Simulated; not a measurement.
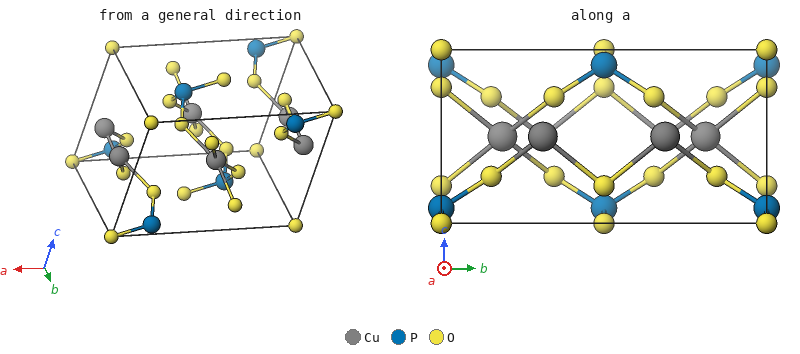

A ball-and-stick rendering, viewed from a general direction and along the a axis. One conventional unit cell is framed, with atoms on its boundary repeated.

Cell dimensions are a = 6.83 Å, b = 8.12 Å, c = 4.58 Å, α = 90.00°, β = 108.85°, γ = 90.00°.

What is the formula unit?

Cu2P2O7. The cell holds 4 Cu, 4 P, 14 O, counting shared atoms by their share.

What lattice type does the structure have?

Base-centred monoclinic.

Which atoms are bonded to Cu?

Four O in a distorted square planar arrangement at about 1.9 to 2.0 Å.

Is the bonded network molecular, chain-like, layered or three-dimensional?

The bonds build a three-dimensional framework.

Source of the structure: a structure as deposited in the Crystallography Open Database. Earlier steps of the study may have refined or changed the cell and positions. The program was used for an electronic-structure calculation on it.

At this level of theory the cell isn't at rest (compressed, at 11 GPa and force components up to 1.5 eV/Å), so its distances can differ from those at equilibrium, the more so the softer the solid.

Run time: the PBE single point behind this (11 atoms in its input) took 5.9 s of wall time on 4 threads of Intel Xeon 6975P-C (Granite Rapids), with a peak memory of 0.68 GiB. The host was shared, so the time is rough. The program was a development build.
